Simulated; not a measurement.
Run report: Si$_{13}$O$_{24}$, molecular dynamics (part 2 of 2)

The same run, continued: Si$_{13}$O$_{24}$ (defect cell, 37 atoms in the cell); DFT PBE, scalar-relativistic, plane waves, PAW, PAW set soft_1, no spin polarisation; cutoff 420 eV, 1×1×1 k-mesh, Fermi–Dirac smearing of 0.02 eV. The structure derives from an entry of the Crystallography Open Database. It belongs to a series of runs on one base structure; here: dynamics from the start.

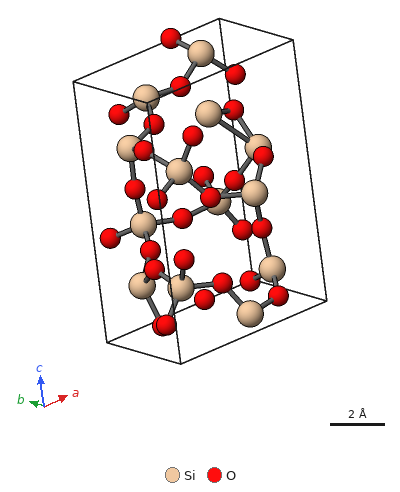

The geometry at step 144 of the log (ball-and-stick view of the cell of the calculation, seen slightly off an axis).

```
automatic band count: iteration 1 solves 113 bands in place of 135: the levels show a gap, and the empty bands left out lie
[...]
Internal energy: -21912.064568 eV  (E = F + TS)
E sigma→0 (E₀):  -21912.064568 eV
Fermi energy:    6.582589 eV
--- Per-component energies (eV) ---
  E_band       = -777.347636
  E_kinetic    = 4711.979804
  E_local      = -12013.034107  (includes V_loc(G=0)·N_el)
  E_nonlocal   = 1545.810677
  E_hartree    = 4455.381349
  E_xc         = -2470.716248
  E_vxc        = -2838.220724  (∫ρ·V_xc dr)
  E_paw        = -10582.382964  (= ΣΔE_a)
  E_vpaw       = -1094.668048  (= ΣTr[D̂ρ^β])
  E_aug_tail   = 0.019630  (compensation charges beyond the density's cutoff)
  E_ewald      = -7559.122708
  E_smearing   = -0.000000  (= −TS)
  E_closure    = -0.000000  (closes the sum)
  Σ components = -21912.064568   (vs F -21912.064568, Δ=0.00e0)
--- Forces (eV/Å), atoms counted from 1 ---
  atom   1  Si     1.43229785    -2.52670109    -3.74737997
  atom   2  Si     4.21312296    -3.41605376    -3.64236366
  atom   3  Si     5.72191443    -2.38149926     4.79028345
  atom   4  O     -2.16325742     0.72980692     1.82830869
  atom   5  O      0.55837794     2.47243987    -0.78080852
  atom   6  O      2.57348970     1.22685353    -1.68999922
  atom   7  O     -0.32194390    -1.69055357     3.99252893
  atom   8  O     -1.61024723     0.82222731    -2.15654744
  atom   9  O      0.32531702     1.57286267     1.34614811
  atom  10  Si    -0.31182157    -0.55340974     1.32227353
  atom  11  Si    -2.10875177     1.50650557    -1.55554577
  atom  12  Si     4.31722777     0.36571563     0.16153730
  atom  13  O      0.42017002     0.25558130     0.06645877
  atom  14  O     -0.00938724    -0.52454075     0.65072404
  atom  15  O     -2.65696999    -0.55066842     2.07212964
  atom  16  O     -0.19025064    -0.17687351     0.39342917
  atom  17  O     -1.20746155     0.35120169    -1.43955391
  atom  18  O     -2.94678614    -1.19354714    -1.04921879
  atom  19  Si    -1.32274352    -1.39908015    -4.25473547
  atom  20  Si    -1.34852324     2.13588050     0.77154412
  atom  21  Si    -2.00847749     0.40376595     2.52894511
  atom  22  O      0.60360340     0.00605957     0.36726077
  atom  23  O      2.51875990    -1.31397631    -1.69334589
  atom  24  O     -0.35246706     0.06699747     0.63620718
  atom  25  O      1.31922258    -2.31053401     2.62226838
  atom  26  O     -4.59314046     0.07438713    -1.72010258
  atom  27  O      2.09899786     1.77924051     3.08223860
  atom  28  Si     0.86700186    -0.58509095     3.05910861
  atom  29  Si     3.06952876     1.98622259     0.42856500
  atom  30  Si     3.03836228     2.58531382    -0.59326519
  atom  31  O      1.11715407    -1.25259270    -1.16817896
  atom  32  O     -1.93185111     1.38636836     1.85838005
  atom  33  O      0.58095212     2.07863214     1.25027914
  atom  34  O     -0.14474140    -0.30944003     1.03212554
  atom  35  O    -10.91984070     1.29299590    -4.88040169
  atom  36  O     -0.51369164    -2.80287863    -2.31126457
  atom  37  Si     1.88689002    -0.11160502    -1.57805547
  max |Σ_I F_I| component: 3.65e-5 eV/Å
--- MD trajectory: 240 steps, t = 0.0 → 360.0 fs ---
  final state: T = 1478.6 K   F+E_penalty+E_count = -21912.06456802 eV   E_kin = 7.071660 eV
```

Trajectory as extended XYZ (Å, eV, eV/Å), 6 of the 241 frames kept, from step=0 to step=240:
```
37
Lattice="-2.4986 4.3277 5.4571 4.9972 0.0000 5.4571 4.9972 8.6554 0.0000" Properties=species:S:1:pos:R:3:forces:R:3 step=0 time_fs=0.0 energy=-21919.83458 temperature=1459.5
Si   -0.1831    4.2866    5.5157   -0.0301   0.0008  -0.0042
Si    1.5527    2.5491    1.4793   -0.0211   0.0216   0.0098
Si    4.1334   10.9672    3.3308    0.0025  -0.0036   0.0004
O    -1.1488    5.4162    6.2142    0.0290  -0.0172  -0.0145
O     0.4122    2.9335    2.5591    0.0354   0.0132  -0.0547
O     2.9898    0.8362    4.2758   -0.0263  -0.0212   0.0197
O     6.2941    3.7233    5.8431    0.0445  -0.0432   0.0361
O     2.9848    2.5608    2.2545   -0.0122   0.0010   0.0158
O    -1.0733    3.1968    4.6993    0.0048   0.0178  -0.0049
Si    2.1938    8.4657    5.8633    0.0434  -0.0666   0.0319
Si    3.7406    6.7049    1.8559    0.0105   0.0389  -0.0548
Si    1.3246    6.3129    3.7987   -0.0337  -0.0509   0.0056
O     1.2379    9.6389    6.3698   -0.0636   0.0367   0.0076
O     2.7462    6.1169    3.0598   -0.0525  -0.0300   0.0410
O     5.4615    5.3242    4.0885   -0.0533  -0.0294   0.0168
O     7.9277    7.7027    6.2384   -0.0283  -0.0108   0.0177
O     5.4612    6.7392    1.9197   -0.0045  -0.0060  -0.0365
O     1.3240    7.3917    5.0065    0.0088  -0.0125  -0.0279
Si    4.9225    4.3818    5.2757    0.0058  -0.0041  -0.0086
Si    3.7923    6.3655    7.4948   -0.0127   0.0216   0.0352
Si    3.8007    2.0458    3.5744    0.0465  -0.0283  -0.0493
O     4.0557    5.2824    6.3118   -0.0093  -0.0068  -0.0054
O     2.7497    5.7449    8.5974   -0.0259   0.0282  -0.0118
O     0.9023    4.9128    4.4900    0.0099   0.0857  -0.0295
O     3.0858    7.7431    7.0246    0.0007  -0.0038  -0.0121
O     5.2163    6.7639    8.1488    0.0120  -0.0186   0.0260
O     3.9324    3.2433    4.6655    0.0039   0.0351   0.0276
Si    7.0695    8.7072    5.3364    0.0328  -0.0262  -0.0447
Si    6.2659   10.9202    7.3488    0.0354  -0.0050   0.0858
Si    6.2065    6.5065    3.3365    0.0661   0.0284   0.0385
O     6.1871    9.7153    6.2441    0.0021  -0.0103  -0.0052
O     5.2943   10.5647    8.6263    0.0025   0.0084  -0.0070
O     3.3436    9.0032    4.8574   -0.0585   0.0186   0.0924
O     0.6995    3.6313    6.7142   -0.0170   0.0461  -0.0439
O     7.7788   11.1294    7.8592   -0.0268  -0.0289  -0.0005
O     5.9338    7.9056    4.3071    0.0254   0.0222   0.0155
Si    9.1979    8.6736    8.9548    0.0537  -0.0006  -0.1079
37
Lattice="-2.4986 4.3277 5.4571 4.9972 0.0000 5.4571 4.9972 8.6554 0.0000" Properties=species:S:1:pos:R:3:forces:R:3 step=48 time_fs=72.0 energy=-21915.49811 temperature=1008.2
Si    0.0224    4.4637    5.5085   -1.6988  -0.7995   0.9836
Si    1.4738    2.5838    1.3850    1.0324   2.6609   2.4529
Si    4.3475   10.9565    3.4867   -0.2624   0.8111  -1.8118
O    -1.0914    5.5082    6.1999   -0.4674  -2.4906  -1.0991
O     0.5014    3.1282    2.5782   -1.3336  -1.2345  -0.5092
O     3.4234    0.8916    4.5046   -1.4839  -0.3216  -0.1681
O     6.3947    3.9016    5.8286    0.5971  -1.5766   1.0521
O     2.8604    2.4458    2.3097    0.3925   0.4413  -0.2571
O    -0.7989    3.3128    4.6948    0.1025   1.1638   2.0892
Si    2.0381    8.4792    5.7792    1.4932   2.2252   3.0505
Si    3.7822    6.8421    1.9654    2.3753   0.5349  -0.3994
Si    1.3038    6.7025    3.5984   -1.3576  -2.5389   1.6070
O     1.3148    9.6279    6.7965    0.1799  -0.9974  -1.7386
O     2.8569    6.5349    3.2790   -1.3152  -0.8797  -0.1017
O     5.4208    5.5559    4.1793    0.2800  -0.3075  -0.3887
O     7.9622    7.8714    6.4002    2.0615  -3.1600   2.4880
O     5.5432    7.0722    1.8797   -0.6082  -1.0745   0.5678
O     1.0804    7.8168    4.7110   -0.6281   0.8692   0.1142
Si    4.9940    4.4528    5.3394   -1.8427   1.1025  -2.2320
Si    3.7847    6.3034    7.4626   -2.8833   1.4870   2.5449
Si    3.7774    2.1861    3.5783    2.8156  -0.0607   1.6289
O     4.0064    5.1712    6.4063    0.4240  -1.0294  -0.4383
O     2.8672    5.9686    8.9258    1.1640   0.7587  -3.7168
O     0.7746    5.3694    4.4783    1.9529   0.8331  -1.3478
O     2.8220    7.4509    6.8061   -0.1228   0.0812  -0.4172
O     5.2066    6.9020    7.8989    1.0415   0.4487  -0.3967
O     3.9166    3.3448    4.7657   -0.0538   0.2318  -0.9255
Si    7.3511    8.8188    5.3950   -5.3156   2.1791  -0.8128
Si    6.3736   11.0089    7.3722    0.8552  -0.7450   0.9900
Si    6.2672    6.6434    3.2865   -2.2852   0.5384   1.3640
O     6.1592    9.7525    6.3106    2.4235   0.2784  -1.0667
O     5.3046   10.7035    8.5935    0.9591  -0.3857   0.2377
O     3.2658    9.1572    4.9583    0.4117  -0.1093   0.2008
O     0.8413    3.7917    6.7992    0.5082   0.3693  -1.1101
O     7.8059   10.9559    8.2341   -0.5347   0.3383  -1.6504
O     6.0595    7.9989    4.4414    0.9106   0.4271  -0.5092
Si    9.3552    8.7251    9.2277    0.2128  -0.0692  -0.2744
37
Lattice="-2.4986 4.3277 5.4571 4.9972 0.0000 5.4571 4.9972 8.6554 0.0000" Properties=species:S:1:pos:R:3:forces:R:3 step=96 time_fs=144.0 energy=-21914.95417 temperature=1163.0
Si   -0.0330    4.5637    5.6711    2.4109   1.0364   2.6987
Si    1.6004    2.6481    1.6586   -0.8096  -0.4584   0.4550
Si    4.1332   11.2626    3.5930    2.3314  -0.4422  -0.8385
O    -1.0456    5.3853    6.5981   -1.7197   2.4927   0.8868
O     0.3744    3.1880    2.6492    0.3757  -0.3090  -1.0129
O     3.3643    1.0812    4.6024   -1.4871  -0.0093   0.1649
O     6.6537    3.7366    5.8907   -1.3296  -1.0217   0.7671
O     2.9790    2.7497    2.4873   -0.0380  -0.3149  -0.5090
O    -0.7758    3.3956    4.9813   -0.1633  -0.5490   0.4100
Si    2.3252    8.7116    5.8782   -1.2612  -0.2582  -2.0951
Si    3.8347    6.7428    2.0825   -3.7716  -0.4858  -1.0825
Si    1.2841    6.7302    3.8663   -1.0196   0.6485   0.0798
O     1.3140    9.6546    6.5738   -0.7654   2.4619   2.2777
O     2.5680    6.1879    3.1844    4.5245   0.1695  -2.8377
O     5.8149    5.6261    4.4908    0.7324  -0.1139  -0.8326
O     8.4903    7.8098    6.2348   -2.9813   1.8394   0.8469
O     5.3898    6.8971    2.3381    2.8663  -0.4157   0.1540
O     1.3748    8.0743    4.6908    1.2812   0.8794   0.8143
Si    5.2702    4.4675    5.4256   -1.3011   0.0754  -0.3506
Si    3.9705    6.5201    7.4942   -1.4134   0.2355   0.3006
Si    3.9819    2.2120    3.5931    1.1371   0.5896   2.4755
O     4.4669    5.3224    6.5737   -0.1444  -1.0611  -0.6224
O     2.9952    5.9823    8.7375   -0.2058   0.0183  -0.9870
O     0.9329    5.5048    4.8447   -0.6623   0.4002  -1.1875
O     2.9951    7.6166    6.7637    1.5725  -2.2748   1.6297
O     5.2655    7.1975    8.1378   -0.3263   0.0306  -0.0875
O     4.1938    3.5295    4.5910    0.7193   0.3072   0.6481
Si    7.3474    8.9807    5.6303    1.0726  -1.2149   1.0365
Si    6.4791   11.4382    7.5739   -2.0249   0.9457   0.3629
Si    6.3073    6.8861    3.6793    1.1389  -0.5433  -0.8991
O     6.4363   10.0606    6.6755    1.7275  -1.3675  -1.5874
O     5.3748   11.4984    8.7951   -2.6530  -1.6895   0.0407
O     3.5680    9.4314    5.1638   -0.4422   0.8854   1.6831
O     1.1212    4.2240    6.8704    0.3144  -2.0027  -1.0499
O     7.6218   11.5909    8.6568    1.8257  -0.1296  -1.0481
O     5.9966    8.0893    4.7826    0.8719   3.1299   1.0561
Si    9.4104    9.0227    9.3200   -0.3823  -1.4842  -1.7603
37
Lattice="-2.4986 4.3277 5.4571 4.9972 0.0000 5.4571 4.9972 8.6554 0.0000" Properties=species:S:1:pos:R:3:forces:R:3 step=144 time_fs=216.0 energy=-21914.54420 temperature=1337.7
Si    0.1399    4.7496    5.9362   -1.0720   1.9039  -0.2682
Si    1.7828    2.7395    1.9182   -0.2202   1.8964   2.1741
Si    4.5075   11.4633    3.7251   -1.9442   0.0361   0.8141
O    -0.8490    5.5632    7.0153   -0.9710  -2.7331  -0.6007
O     0.6886    3.4857    2.9241    1.2472  -0.5222  -0.4631
O     2.8642    1.2789    4.5575    1.9315   1.4671   0.2866
O     6.6397    3.7124    6.1899   -2.1937   2.7005  -4.2642
O     3.2351    3.0496    2.5110    1.0030  -1.0161   1.6863
O    -0.8171    3.8525    4.9688    1.0571   0.0311   0.9395
Si    2.4241    8.7984    5.9891   -1.0680   1.4954   1.3606
Si    3.5830    6.7757    2.1046    2.8130  -0.6719   0.2746
Si    1.1567    7.0755    3.9209    2.5290  -1.8598   2.0840
O     1.1387    9.7971    6.5762    2.3626  -0.7490   0.2263
O     2.4534    6.3255    3.1879   -0.3530   1.0217   0.1014
O     5.8628    5.6840    4.5961    2.3978   3.0031  -2.9050
O     8.3174    8.1589    6.7937   -2.3429   1.8504  -2.5382
O     5.3056    7.0537    2.4366   -0.3314  -0.3136   1.1687
O     1.6055    8.4991    4.5910   -0.1166  -0.7930  -0.4501
Si    5.3691    4.5924    5.5153    0.4974  -1.4758   3.5015
Si    3.7241    6.4496    7.6040    4.1903  -3.2737   0.1116
Si    3.9370    2.3808    3.8497    0.2651  -1.0463  -0.7579
O     4.3934    5.3581    6.5320   -0.5965   0.2565   2.4562
O     2.8074    5.8374    8.7330   -2.9723   0.2884   1.8767
O     0.8263    6.0086    5.1325    0.1328  -0.9058   0.2175
O     3.0477    7.3657    6.6128   -3.1362   5.0101  -3.0456
O     4.9146    7.1798    8.4640   -1.3869   0.8934  -1.8612
O     4.4086    3.7433    4.6023   -1.5089  -2.9722  -0.6573
Si    7.2002    9.0559    5.8190    3.0800  -2.6281  -2.5559
Si    6.5408   11.4013    7.8071   -0.2597  -2.2816   0.3332
Si    6.3202    7.0029    3.7529   -1.4570  -2.7043  -1.1281
O     6.4591    9.9376    6.8077   -1.8067   4.3682   3.5467
O     5.4243   11.1716    9.0389    1.4916   0.2395  -2.0550
O     3.7957    9.7765    5.7859   -2.0191  -1.4997  -0.3449
O     1.1696    4.0865    7.0078    0.1319  -0.5438  -1.1759
O     8.0595   11.5502    8.3340   -0.7146  -0.3043  -0.3967
O     6.1615    8.1943    4.7872   -0.4684   2.3199   2.4054
Si    9.0647    9.2524    9.6066    1.8090  -0.4875  -0.0970
37
Lattice="-2.4986 4.3277 5.4571 4.9972 0.0000 5.4571 4.9972 8.6554 0.0000" Properties=species:S:1:pos:R:3:forces:R:3 step=192 time_fs=288.0 energy=-21913.18985 temperature=1546.3
Si    0.2484    4.9536    6.1226    1.9823  -1.4953   0.1329
Si    1.7360    2.8425    2.2347   -0.1403  -0.3048  -2.4902
Si    4.5566   11.5807    4.0985   -1.3622   2.3972  -2.0427
O    -0.8388    5.6005    7.0746   -1.5674   1.9830   2.7054
O     0.6618    3.7301    3.0224   -2.0923  -1.3549   2.6419
O     3.3187    1.2387    4.7090    0.1837  -0.5993   2.1798
O     6.5576    3.8020    6.3597    0.4914  -0.0435  -0.8458
O     3.1800    2.8986    2.8309    0.4717   1.2017   0.3979
O    -0.7421    4.1291    5.1920   -0.8948  -2.6328  -1.6370
Si    2.1486    8.8738    5.9653    2.4301   2.0187   2.5661
Si    3.9724    7.1110    2.2635   -0.2992  -1.9812   0.0101
Si    1.2881    7.0199    4.0208    0.7829   2.0288  -1.1009
O     1.3595    9.8538    7.0534    0.9665  -0.6993  -1.5206
O     2.7734    6.8758    3.3418   -0.8208  -0.8321   1.5023
O     5.7969    5.7947    4.7923    0.3414  -0.2418   0.3863
O     8.1994    7.9322    6.5452    0.9070   0.3131  -0.4659
O     5.6449    6.9976    2.4142   -2.0398   0.3937  -0.7167
O     1.3257    8.5545    4.6506   -0.4088  -0.3710   0.0778
Si    5.2864    4.6102    5.8466    0.0508   2.1841  -0.6228
Si    3.6443    6.5227    7.6358    3.5778   1.9505   1.7465
Si    4.0750    2.4604    4.0969    0.3592  -3.1928  -4.0754
O     4.2024    5.4163    6.7155    1.4627  -2.2793  -1.1954
O     2.6693    5.8329    8.6683   -0.3925   1.2679   2.2989
O     0.8486    6.1370    5.2541    1.2004  -0.4680   0.2507
O     2.9978    7.6437    6.7551   -1.7664   1.6575  -0.9825
O     5.1022    7.1735    8.4479   -3.1448  -1.0940  -2.3418
O     4.3044    3.6385    5.0311    0.6703   1.2939   1.1283
Si    7.5452    9.2028    5.9161   -3.8290   0.7598  -1.1808
Si    6.5862   11.4659    7.8948   -1.8308  -0.5225  -3.4032
Si    6.2591    7.0040    3.8819    1.4132   2.6625   0.7544
O     6.5491   10.0846    6.8420    0.5084   0.8482   0.9323
O     5.2884   11.5160    8.8798    2.3660  -0.6039   0.0286
O     3.5784    9.5965    5.3776   -2.0469   0.1544   1.9968
O     1.5483    4.0225    6.6588   -1.7808  -0.0317   1.4481
O     7.9735   11.2982    8.5496    3.9947   1.0126   2.5732
O     6.2595    8.7379    4.7000   -1.5111  -3.2573  -0.0230
Si    9.5410    9.3671    9.5845    1.7671  -2.1221  -1.1138
37
Lattice="-2.4986 4.3277 5.4571 4.9972 0.0000 5.4571 4.9972 8.6554 0.0000" Properties=species:S:1:pos:R:3:forces:R:3 step=240 time_fs=360.0 energy=-21912.06457 temperature=1478.6
Si    0.1717    4.8806    6.2560    1.4323  -2.5267  -3.7474
Si    1.6716    3.1780    2.1438    4.2131  -3.4161  -3.6424
Si    4.3684   11.4121    3.9403    5.7219  -2.3815   4.7903
O    -0.7616    5.9517    6.8589   -2.1633   0.7298   1.8283
O     0.3284    3.3530    2.8404    0.5584   2.4724  -0.7808
O     3.0993    1.6464    4.9887    2.5735   1.2269  -1.6900
O     6.6943    3.9731    6.1187   -0.3219  -1.6906   3.9925
O     3.0896    3.0486    2.9133   -1.6102   0.8222  -2.1565
O    -0.4016    3.5706    5.3438    0.3253   1.5729   1.3461
Si    2.4630    9.1074    6.1055   -0.3118  -0.5534   1.3223
Si    4.0390    7.0005    2.4934   -2.1088   1.5065  -1.5555
Si    1.4322    6.9027    4.1524    4.3172   0.3657   0.1615
O     1.4334   10.0767    6.8120    0.4202   0.2556   0.0665
O     2.8662    6.4080    3.4502   -0.0094  -0.5245   0.6507
O     6.4364    5.7783    4.9709   -2.6570  -0.5507   2.0721
O     8.3951    8.2928    6.8156   -0.1903  -0.1769   0.3934
O     5.6786    6.8928    2.7754   -1.2075   0.3512  -1.4396
O     2.0103    8.3197    4.7938   -2.9468  -1.1935  -1.0492
Si    5.3807    4.8712    5.8355   -1.3227  -1.3991  -4.2547
Si    4.1092    6.8041    7.7624   -1.3485   2.1359   0.7715
Si    4.1177    2.6213    4.0287   -2.0085   0.4038   2.5289
O     4.2600    5.5401    6.7743    0.6036   0.0061   0.3673
O     3.0581    6.4615    9.0618    2.5188  -1.3140  -1.6933
O     0.9867    5.6907    5.0451   -0.3525   0.0670   0.6362
O     3.2657    7.9791    6.9260    1.3192  -2.3105   2.6223
O     5.6897    7.2135    8.2481   -4.5931   0.0744  -1.7201
O     4.3056    4.0631    4.7002    2.0990   1.7792   3.0822
Si    7.3755    9.3030    5.9674    0.8670  -0.5851   3.0591
Si    6.5409   11.4669    7.9896    3.0695   1.9862   0.4286
Si    6.4376    7.0731    4.1558    3.0384   2.5853  -0.5933
O     6.4737   10.2190    7.0211    1.1172  -1.2526  -1.1682
O     5.5189   11.1653    9.1156   -1.9319   1.3864   1.8584
O     3.7315    9.7669    5.4331    0.5810   2.0786   1.2503
O     1.3443    4.2419    7.1839   -0.1447  -0.3094   1.0321
O     8.0380   11.6896    8.8898  -10.9198   1.2930  -4.8804
O     6.2063    8.5230    5.1238   -0.5137  -2.8029  -2.3113
Si    9.2419    9.1178    9.5072    1.8869  -0.1116  -1.5781
```

Results in brief:

```tsv
quantity	value
outcome	finished
mean temperature over the second half	1353 K
trajectory	240 steps, 360 fs
ensemble	nvt_langevin
temperature in the input	1500.0 K
time step	1.5 fs
electrons treated	196
potential energy (free energy of the electrons) (last step)	−21912.0646 eV
Fermi energy (last step)	6.583 eV
largest force (length of the vector) (last step)	12.031 eV/Å
wall time	18 min
peak memory	0.51 GiB
```

Notes:

The input asks for low accuracy. The k-point mesh may be coarse for a cell of this size, so the results may not be converged. So short a trajectory is not equilibrated. The logged temperature at the start can lie below the typed one, since it is counted over all degrees of freedom.

Hardware: one thread of Arm Neoverse V1. The host was shared, and the program was a development build.
